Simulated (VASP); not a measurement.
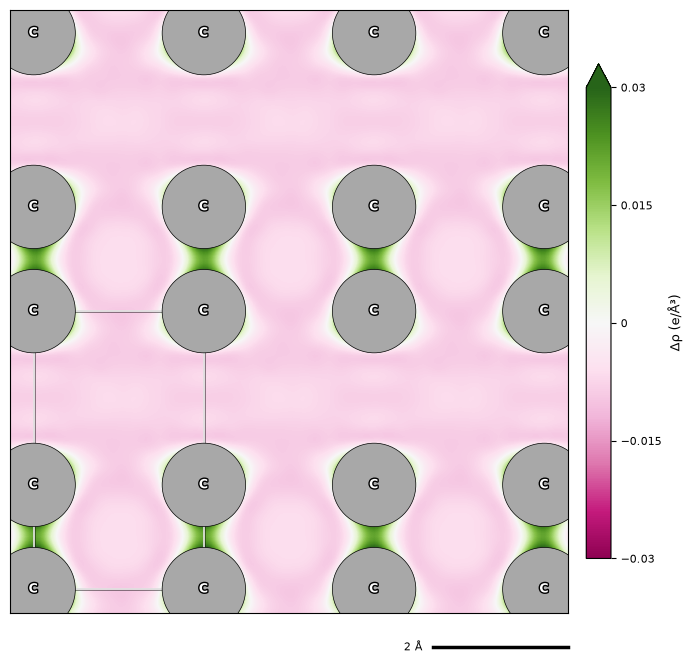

C. Difference of the valence pseudo-densities of two functionals at the same geometry, on the (010) plane of the calculation cell: one of BLYP and RPBE less the other.

Both computed with VASP (plane waves, PAW), on the same k-point mesh. Grey discs cover the atomic cores.

```
C
1.0
     2.52210    0.00000    0.00000
    -1.26105    2.18420    0.00000
     0.00000    0.00000    4.11860
C
4
Direct
  0.33333 0.66667 0.06250
  0.66667 0.33333 0.56250
  0.33333 0.66667 0.43750
  0.66667 0.33333 0.93750
```

Question: Which was subtracted from which, and what does the map show?

Answer: It is BLYP less RPBE. Against RPBE, BLYP gives less density around C (−0.004 e/Å³ on average at 0.8 Å from the nucleus) and a change of +0.021 e/Å³ at the midpoint of C–C.

Wall-clock times with 4 atoms in the input: RPBE single point, 4.9 s; BLYP single point, 7.1 s. They ran on one MPI rank of Intel Xeon 6975P-C (Granite Rapids). This isn't a like-for-like benchmark. The hosts were shared with other jobs.
